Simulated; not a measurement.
## What a change does: geometry relaxation on Sn

System: Sn (P-1, 1 atom in the cell).
Method of run 1: Kohn-Sham DFT of a periodic cell, revPBE with D3(BJ), built-in PAW, no spin polarisation.

The structure derives from a Materials Project entry. Text and figures count atoms from 1; the logs count them from 0 in places.

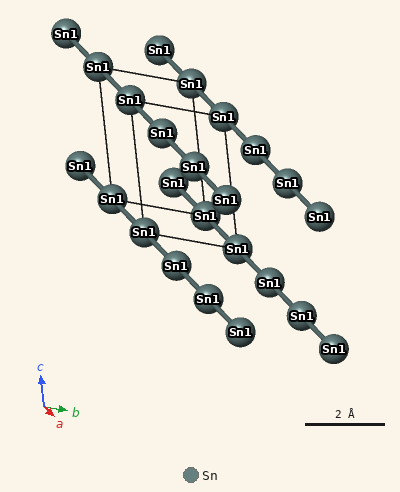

**Figure 1.** The structure as given in the input (ball-and-stick view of the cell of the calculation, set on other vectors, repeated 3 × 1 × 1, seen slightly off an axis; bonded neighbours outside the cell are drawn too; atoms are numbered from 1 in the order of the input).

**Input, run 1**
```yaml
crystal:
  lattice:
    - [-1.66643981, 1.70778749, 2.18280218]
    - [1.79387178, -1.85892325, 2.39165312]
    - [1.69371338, 1.88544402, -2.29756241]
  atoms:
    - { symbol: Sn, position: [0.0, 0.0, 0.0] }
hamiltonian:
  xc: revpbe
  pseudopotentials: { kind: paw }
  dispersion: d3bj
kpoints:
  mp_grid: { grid: [10, 9, 10] }
scf:
  occupations: { method: fermi_dirac, width: 0.05 }
output:
  forces: true
  stress: true
  eigenvalues: true
relax:
  f_tol: 0.01
  max_steps: 40
  cell: { stress_tol: 0.05 }
```

Launched with:
```bash
dft run input.yaml --threads 2 --pin off --max-ram 5632MiB --backend cpu --events-out ev --progress --plain --runs-dir out
```

Hardware: 2 threads of Intel Xeon @ 2.70GHz, 189 GiB of memory available, shared host.

**Output, shortened to warnings, some set-up lines, iterations and results (run 1)**
```
Basis set: ecut = 420 eV, 559 PW (Γ), exchange–correlation on 48×48×48 points (8 copies of the dense FFT grid, shifted against one another)
Symmetry: 2 space group operations
k-points: 452 of 900
Initial density: superposition of atomic densities (neutral atoms: chi_scale 0, normalization atom), corrected by the library's trained network
[...]
SCF iter   1: F=—  HF=-6030.900966 eV  |F-HF|=—  |Δ(HF+E_count)|=         —  Δρ=1.84e-3  dr2=6.42e-4  ethr=1.77e-3  ⟨swp⟩=5.8  Hψ=30307  notcnv=0
SCF iter   2: F=—  HF=-6030.900179 eV  |F-HF|=—  |Δ(HF+E_count)|=   7.87e-4  Δρ=8.62e-4  dr2=1.71e-4  ethr=4.58e-6  ⟨swp⟩=2.0  Hψ=11490  notcnv=0
SCF iter   3: F=—  HF=-6030.900192 eV  |F-HF|=—  |Δ(HF+E_count)|=   1.29e-5  Δρ=2.61e-4  dr2=1.53e-5  ethr=1.22e-6  ⟨swp⟩=1.0  Hψ=4917  notcnv=0
SCF iter   4: F=—  HF=-6030.900194 eV  |F-HF|=—  |Δ(HF+E_count)|=   1.84e-6  Δρ=2.03e-5  dr2=7.60e-8  ethr=1.10e-7  ⟨swp⟩=2.6  Hψ=8097  notcnv=0
SCF iter   5: F=-6030.900194 eV  HF=-6030.900194 eV  |F-HF|=1.20e-9  |Δ(HF+E_count)|=   4.01e-8  Δρ=2.49e-6  dr2=1.67e-9  ethr=5.43e-10  ⟨swp⟩=2.1  Hψ=6035  notcnv=0
[... 39 lines ...]
SCF iter   3: F=—  HF=-6030.951028 eV  |F-HF|=—  |Δ(HF+E_count)|=   3.76e-7  Δρ=9.10e-6  dr2=3.18e-9  ethr=6.82e-10  ⟨swp⟩=2.6  Hψ=8081  notcnv=0
SCF iter   4: F=—  HF=-6030.951028 eV  |F-HF|=—  |Δ(HF+E_count)|=   1.67e-8  Δρ=1.48e-6  dr2=2.12e-10  ethr=2.27e-11  ⟨swp⟩=2.0  Hψ=8149  notcnv=0
SCF iter   5: F=-6030.951028 eV  HF=-6030.951028 eV  |F-HF|=3.64e-12  |Δ(HF+E_count)|=  2.15e-10  Δρ=5.77e-8  dr2=4.17e-13  ethr=1.00e-12  ⟨swp⟩=4.0  Hψ=22096  notcnv=0
SCF 8 converged in 5 iterations: F = -6030.951028 eV  dr2 = 4.17e-13
relax step   8: F+E_penalty+E_count = -6030.95102781 eV  Δ(F+E_penalty+E_count) = +4.438e-4 eV  max|allowed force component| = 0.000e0 eV/Å  Δτ_max = 0.0000 Å  P = -0.008 GPa …
basis re-selected at this cell: Δ(F+E_penalty+E_count) = +4.438e-4 eV, ΔP = -0.003 GPa vs the last step (what re-selecting the basis moved, of the pressure what is left beyond the Pulay correction that the steps carried, after the strain that the cell walked since its last selection, with what the …
SCF converged after 5 iterations
Free energy (F): -6030.951028 eV
Harris-Foulkes:  -6030.951028 eV  (|F-HF|=3.64e-12)
Internal energy: -6030.947654 eV  (E = F + TS)
E sigma→0 (E₀):  -6030.949341 eV
Entropy (-TS):   -0.003374 eV (-3.374 meV/atom)
Fermi energy:    11.551744 eV
--- Per-component energies (eV) ---
  E_band       = -72.351889
  E_kinetic    = 186.254763
  E_local      = -796.118529  (includes V_loc(G=0)·N_el)
  E_nonlocal   = -33.125112
  E_hartree    = 509.871960
  E_xc         = -383.558682
  E_vxc        = -96.147780  (∫ρ·V_xc dr)
  E_paw        = -4140.667470  (= ΣΔE_a)
  E_vpaw       = -352.959138  (= ΣTr[D̂ρ^β])
  E_aug_tail   = -0.000000  (compensation charges beyond the density's cutoff)
  E_ewald      = -1372.885999
  E_disp       = -0.737601  (pairwise vdW)
  E_core_change = 0.019018  (= ΣΔE_core)
  E_smearing   = -0.003374  (= −TS)
  E_closure    = -0.000000  (closes the sum)
  Σ components = -6030.951028   (vs F -6030.951028, Δ=0.00e0)
--- Forces (eV/Å), atoms counted from 1 ---
  atom   1  Sn     0.00000000     0.00000000     0.00000000
  max |Σ_I F_I| component: 0.00e0 eV/Å
--- Stress (GPa, compression-positive) ---
        0.003203       0.015837       0.007142
        0.015837      -0.021141       0.008281
        0.007142       0.008281      -0.006093
  P = ⅓ Tr σ = -0.0080 GPa (-0.080 kbar)
--- Relaxed structure (7 steps of the walk, 7 accepted, 1 SCFs on fresh bases) ---
  F+E_penalty+E_count = -6030.95102781 eV   max|allowed force component| = 0.000e0 eV/Å   (the final SCF, on the basis selected at the relaxed cell)
  cell:  # Å, volume = 26.1558 Å³
    - [-1.681619256566717, 1.711190434214354, 2.207512180043051]
    - [1.6933226220545192, -1.6880504745551097, 2.1929032945801383]
    - [1.7438652983402867, 1.7486340983331958, -2.1870846534591566]
  atoms:
    - { symbol: Sn, position: [0.0, 0.0, 0.0] }
```

For run 2 the input was changed thus:
```diff
-  xc: revpbe
+  xc: blyp
```

What does this change do to the results?

The total energies belong to different methods, so their difference says nothing on which is more stable or more accurate. The volume per atom goes from 26.16 to 27.54 Å³. The functional changes from revPBE to BLYP. The SCF takes 54 iterations over all geometry steps against 33. On the same kind of shared host run 2 took about 1.9 times as long.

**Output, shortened to warnings, some set-up lines, iterations and results (run 2)**
```
Basis set: ecut = 420 eV, 559 PW (Γ), exchange–correlation on 48×48×48 points (8 copies of the dense FFT grid, shifted against one another)
Symmetry: 2 space group operations
k-points: 452 of 900
Initial density: superposition of atomic densities (neutral atoms: chi_scale 0, normalization atom), corrected by the library's trained network
[...]
SCF iter   1: F=—  HF=-6041.237547 eV  |F-HF|=—  |Δ(HF+E_count)|=         —  Δρ=7.18e-3  dr2=1.13e-2  ethr=1.77e-3  ⟨swp⟩=5.4  Hψ=30138  notcnv=0
SCF iter   2: F=—  HF=-6041.236095 eV  |F-HF|=—  |Δ(HF+E_count)|=   1.45e-3  Δρ=4.51e-3  dr2=5.05e-3  ethr=8.07e-5  ⟨swp⟩=1.5  Hψ=8947  notcnv=0
SCF iter   3: F=—  HF=-6041.235701 eV  |F-HF|=—  |Δ(HF+E_count)|=   3.94e-4  Δρ=4.86e-4  dr2=7.41e-5  ethr=3.61e-5  ⟨swp⟩=2.4  Hψ=6874  notcnv=0
SCF iter   4: F=—  HF=-6041.235744 eV  |F-HF|=—  |Δ(HF+E_count)|=   4.31e-5  Δρ=3.89e-4  dr2=4.02e-5  ethr=5.30e-7  ⟨swp⟩=2.0  Hψ=8105  notcnv=0
SCF iter   5: F=—  HF=-6041.235717 eV  |F-HF|=—  |Δ(HF+E_count)|=   2.71e-5  Δρ=6.35e-5  dr2=1.28e-6  ethr=2.87e-7  ⟨swp⟩=2.0  Hψ=7972  notcnv=0
[... 72 lines ...]
SCF iter   3: F=—  HF=-6041.257493 eV  |F-HF|=—  |Δ(HF+E_count)|=   3.58e-7  Δρ=3.07e-6  dr2=5.55e-10  ethr=2.87e-10  ⟨swp⟩=2.8  Hψ=8167  notcnv=0
SCF iter   4: F=—  HF=-6041.257493 eV  |F-HF|=—  |Δ(HF+E_count)|=   4.93e-9  Δρ=5.13e-7  dr2=2.05e-11  ethr=3.97e-12  ⟨swp⟩=2.0  Hψ=8197  notcnv=0
SCF iter   5: F=-6041.257493 eV  HF=-6041.257493 eV  |F-HF|=1.00e-11  |Δ(HF+E_count)|=  2.27e-10  Δρ=1.06e-7  dr2=6.05e-13  ethr=1.00e-12  ⟨swp⟩=6.2  Hψ=21292  notcnv=0
SCF 14 converged in 5 iterations: F = -6041.257493 eV  dr2 = 6.05e-13
relax step  14: F+E_penalty+E_count = -6041.25749311 eV  Δ(F+E_penalty+E_count) = +1.014e-4 eV  max|allowed force component| = 0.000e0 eV/Å  Δτ_max = 0.0000 Å  P = -0.025 GPa …
basis re-selected at this cell: Δ(F+E_penalty+E_count) = +1.014e-4 eV, ΔP = -0.002 GPa vs the last step (what re-selecting the basis moved, of the pressure what is left beyond the Pulay correction that the steps carried, after the strain that the cell walked since its last selection, with what the …
SCF converged after 5 iterations
Free energy (F): -6041.257493 eV
Harris-Foulkes:  -6041.257493 eV  (|F-HF|=1.00e-11)
Internal energy: -6041.253852 eV  (E = F + TS)
E sigma→0 (E₀):  -6041.255672 eV
Entropy (-TS):   -0.003642 eV (-3.642 meV/atom)
Fermi energy:    11.180688 eV
--- Per-component energies (eV) ---
  E_band       = -77.370330
  E_kinetic    = 187.208724
  E_local      = -834.763117  (includes V_loc(G=0)·N_el)
  E_nonlocal   = -33.363927
  E_hartree    = 523.464055
  E_xc         = -380.756866
  E_vxc        = -94.962530  (∫ρ·V_xc dr)
  E_paw        = -4152.542415  (= ΣΔE_a)
  E_vpaw       = -348.417587  (= ΣTr[D̂ρ^β])
  E_aug_tail   = -0.000000  (compensation charges beyond the density's cutoff)
  E_ewald      = -1349.467189
  E_disp       = -0.906840  (pairwise vdW)
  E_core_change = -0.126277  (= ΣΔE_core)
  E_smearing   = -0.003642  (= −TS)
  E_closure    = 0.000000  (closes the sum)
  Σ components = -6041.257493   (vs F -6041.257493, Δ=0.00e0)
--- Forces (eV/Å), atoms counted from 1 ---
  atom   1  Sn     0.00000000     0.00000000     0.00000000
  max |Σ_I F_I| component: 0.00e0 eV/Å
--- Stress (GPa, compression-positive) ---
       -0.025792      -0.018733      -0.006736
       -0.018733      -0.030608       0.009623
       -0.006736       0.009623      -0.018668
  P = ⅓ Tr σ = -0.0250 GPa (-0.250 kbar)
--- Relaxed structure (13 steps of the walk, 12 accepted, 1 SCFs on fresh bases) ---
  F+E_penalty+E_count = -6041.25749311 eV   max|allowed force component| = 0.000e0 eV/Å   (the final SCF, on the basis selected at the relaxed cell)
  cell:  # Å, volume = 27.5375 Å³
    - [-1.8196203380250897, 1.7578453960029803, 2.2390934107361207]
    - [1.7862170393324197, -1.7641404419121105, 2.204812554965596]
    - [1.7774101271306677, 1.7206710517105224, -2.2396196150076846]
  atoms:
    - { symbol: Sn, position: [0.0, 0.0, 0.0] }
```

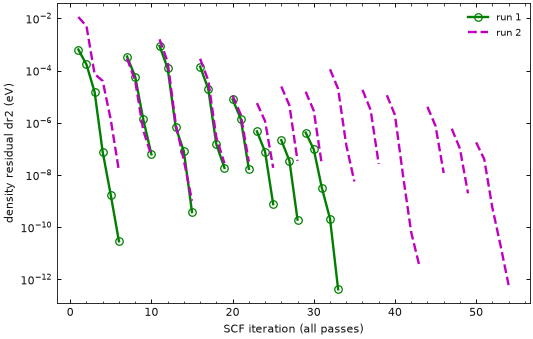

**Figure 2.** Convergence of the two runs: density residual dr2 against the SCF iteration. A break in a curve parts two SCF passes. Run 1 takes 33 iterations in all, and run 2 takes 54.

**The two runs side by side**

| quantity | run 1 | run 2 |
| --- | --- | --- |
| outcome | converged | converged |
| free energy per atom (eV) | −6030.9510 | −6041.2575 |
| energy per atom, smearing taken to zero (eV) | −6030.9493 | −6041.2557 |
| gap on the mesh (eV) | 0.00 | 0.00 |
| pressure (GPa) | −0.01 | −0.03 |
| volume per atom (Å³) | 26.16 | 27.54 |
| largest force (eV/Å) | 0.000 | 0.000 |
| SCF iterations | 33 | 54 |
| irreducible k-points | 452 | 452 |
| wall time (shared host) | 65 s | 2.1 min |

For both runs: Points of doubt noted for this run: forces on files of another functional.
